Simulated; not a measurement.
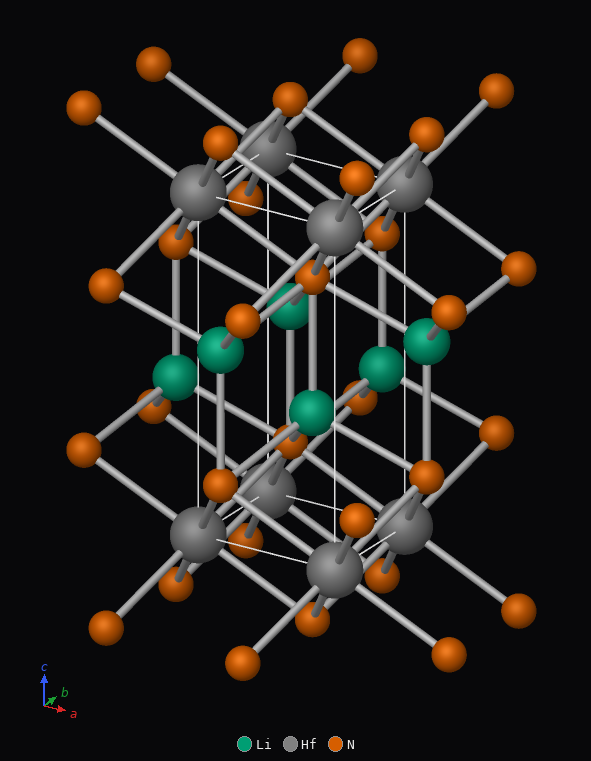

Structure drawing (ball-and-stick), viewed slightly off an axis. Thin lines show the conventional unit cell, with boundary atoms drawn in all their periodic places. The first bonded neighbours in the surrounding cells are also shown.

Li₂HfN₂, CaAl₂Si₂ type, space group P-3m1 (No. 164), a = 3.244 Å, b = 3.244 Å, c = 5.423 Å, α = 90.00°, β = 90.00°, γ = 120.00°. It derives from a structure listed in the Materials Project. Earlier steps of the study, as a rule a relaxation of our own, may have changed the cell and positions, so they can lie some per cent off the listed ones. It went into a calculation with the program.

This one geometry was computed with an electronic-structure code (DFT, plane waves, PAW) at six levels of theory: r2SCAN0, PBE with spin-orbit coupling, dielectric-dependent PBE0 (fraction 1/eps_inf of PBE), HSE06, r2SCAN and PBE. It was relaxed beforehand with r2SCAN.

### Which level gives the highest pressure at this volume, and what does that say about its equilibrium volume?

Highest: PBE with spin-orbit coupling (2.7 GPa) and PBE (2.9 GPa), which points to the largest equilibrium volume. Lowest, with the smallest volume: r2SCAN0 (-1.8 GPa). Levels within 0.5 GPa of each other can't be told apart.

### How does the band gap change with the level of theory?

PBE with spin-orbit coupling: a gap of 1.83 eV, indirect; PBE: a gap of 1.87 eV, indirect; r2SCAN: a gap of 2.27 eV, indirect; dielectric-dependent PBE0 (fraction 1/eps_inf of PBE): a gap of 2.84 eV, indirect; HSE06: a gap of 2.93 eV, indirect; r2SCAN0: a gap of 3.93 eV, indirect.

### Collect the results in a table.

| level | cutoff (eV) | k-mesh of the run's cell | gap (eV) | pressure (GPa) |
| --- | --- | --- | --- | --- |
| r2SCAN0 | 500 | 6×6×4 | 3.93 | -1.8 |
| PBE with spin-orbit coupling | 420 | 12×12×6 | 1.83 | 2.7 |
| dielectric-dependent PBE0 (fraction 1/eps_inf of PBE) | 420 | 6×6×4 | 2.84 | 1.0 |
| HSE06 | 420 | 6×6×4 | 2.93 | -0.5 |
| r2SCAN | 500 | 12×12×6 | 2.27 | 0.0 |
| PBE | 420 | 12×12×6 | 1.87 | 2.9 |

Gaps are taken on the k-mesh, the band path or extra points of each run.

Cost: 6 timed runs behind this (inputs of 5 atoms) took 1.4 to 45 s of wall time each (median 16 s), on 4 threads of Intel Xeon 6975P-C (Granite Rapids). Of these: PBE band structure, 1.4 s; r2SCAN single point, 2.4 s; HSE06 single point, 25 s; r2SCAN0 single point, 36 s. Launch command: `dft run input.yaml --threads 4 --pin off --max-ram 5529MiB --backend cpu --events-out ev --progress --plain --runs-dir out`. The times give a sense of scale, and aren't a controlled comparison. The hosts were shared, so the times are rough. The program was a development build.
